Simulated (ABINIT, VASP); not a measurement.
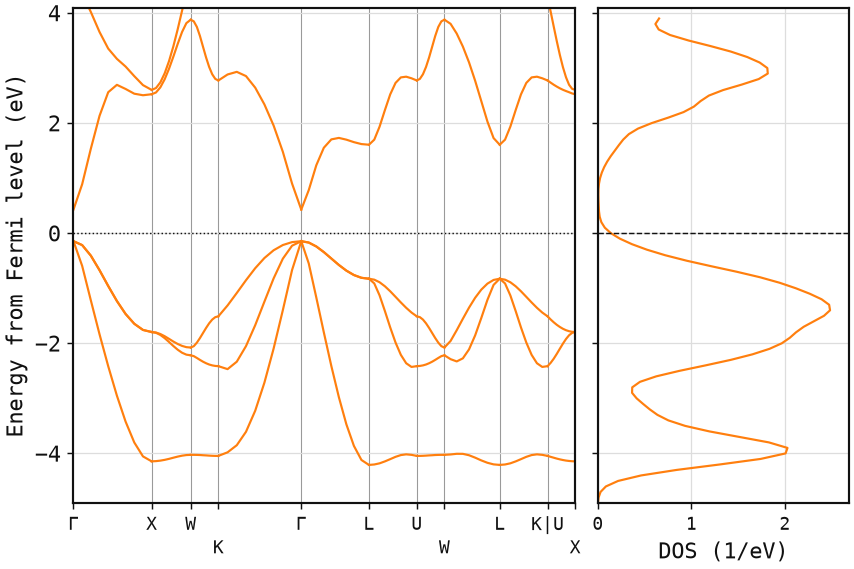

Band structure and density of states. Energies are counted from the Fermi level. The DOS curve is built from the levels of the k mesh with Gaussians 0.55 eV wide, which also blur the band edges; ripples of that width can come from the mesh.

Which system does the plot belong to?
A. zincblende CdTe, space group F-43m (No. 216), 2 atoms in the primitive cell (cubic a = 6.625 Å); PBE
B. wurtzite GaN, space group P6_3mc (No. 186), 4 atoms in the cell (a = 3.180 Å, c = 5.166 Å (hexagonal axes)); LDA
C. Cu2O, space group Pn-3m (No. 224), 6 atoms in the cell (cubic a = 4.260 Å); AM05
D. CdI2-type PdTe2, space group P-3m1, 3 atoms in the cell (a = 4.037 Å, c = 5.126 Å (hexagonal axes)); LDA

Answer. A. The material is gapped. The gap along this path is 0.57 eV and direct: both edges lie at Γ. Three bands meet at the valence-band top at Γ: it is triply degenerate (spin aside). The top valence band spans 1.9 eV and the lowest conduction band 3.4 eV. A face-centred cubic lattice: the path Γ–X–W–K–Γ–L–U–W–L–K|U–X runs through the special points of its Brillouin zone.

Level of theory: PBE, VASP PAW PBE potentials, release 64 (Cd, Te), no spin polarisation, no spin-orbit coupling, 8×8×8 k mesh, 520 eV cutoff; code VASP 6.6.1.

Spin-orbit coupling is left out, which matters for Te. LDA, GGA and most meta-GGA functionals understate gaps. The cell was derived from a database entry in an earlier step, so it needn't be the measured one.
